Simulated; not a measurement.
System: CuS.

```cif
data_structure
_symmetry_space_group_name_H-M 'P 1'
_symmetry_Int_Tables_number 1
_cell_length_a 3.7968
_cell_length_b 3.7968
_cell_length_c 16.3636
_cell_angle_alpha 90.000
_cell_angle_beta 90.000
_cell_angle_gamma 120.000
_cell_volume 204.29
loop_
_atom_site_label
_atom_site_type_symbol
_atom_site_fract_x
_atom_site_fract_y
_atom_site_fract_z
_atom_site_occupancy
Cu1 Cu 0.33333 0.66667 0.75000 1
Cu2 Cu 0.66667 0.33333 0.25000 1
Cu3 Cu 0.33333 0.66667 0.10730 1
Cu4 Cu 0.66667 0.33333 0.60730 1
Cu5 Cu 0.33333 0.66667 0.39270 1
Cu6 Cu 0.66667 0.33333 0.89270 1
S1 S 0.33333 0.66667 0.25000 1
S2 S 0.66667 0.33333 0.75000 1
S3 S 0.00000 0.00000 0.06220 1
S4 S 0.00000 0.00000 0.56220 1
S5 S 0.00000 0.00000 0.43780 1
S6 S 0.00000 0.00000 0.93780 1
```

Space group P6₃/mmc; not relaxed (largest force 1.0 eV/Å); computed without spin polarisation.

The calculation used DFT, PAW plane waves, r2SCAN.

Q: What can the converged electron localisation function tell about the bonding?

A: Cu–S (2.19 Å): the ELF peaks at about 0.85 in the valence shell of S, 0.8 Å from its nucleus, and is about 0.50 at the midpoint.

Q: What Bader charges does the calculation give?

A: Electrons move from Cu towards S. Bader charges: Cu +0.56 and S −0.85 to −0.42 e.

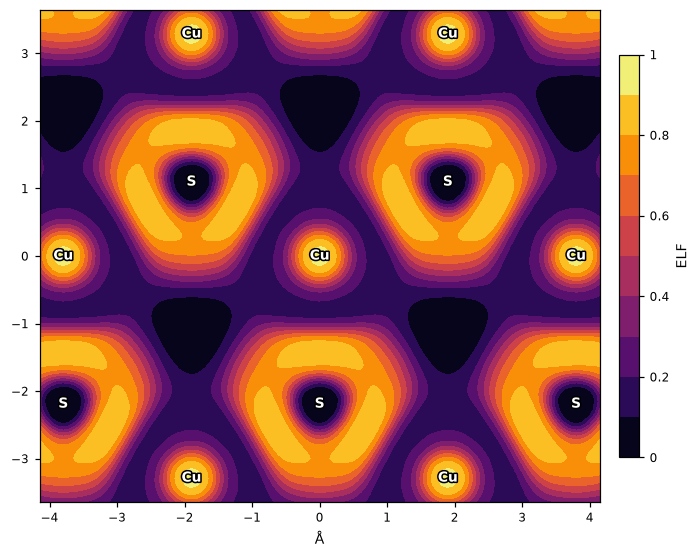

Computed electron localisation function on the (001) plane of the conventional cell. 

Core electrons are frozen (PAW), and the valence fields are smoothed inside the atomic spheres.

The run behind this (12 atoms in its input) took 3.9 min of wall time on one thread (processor not recorded). The program was a development build.
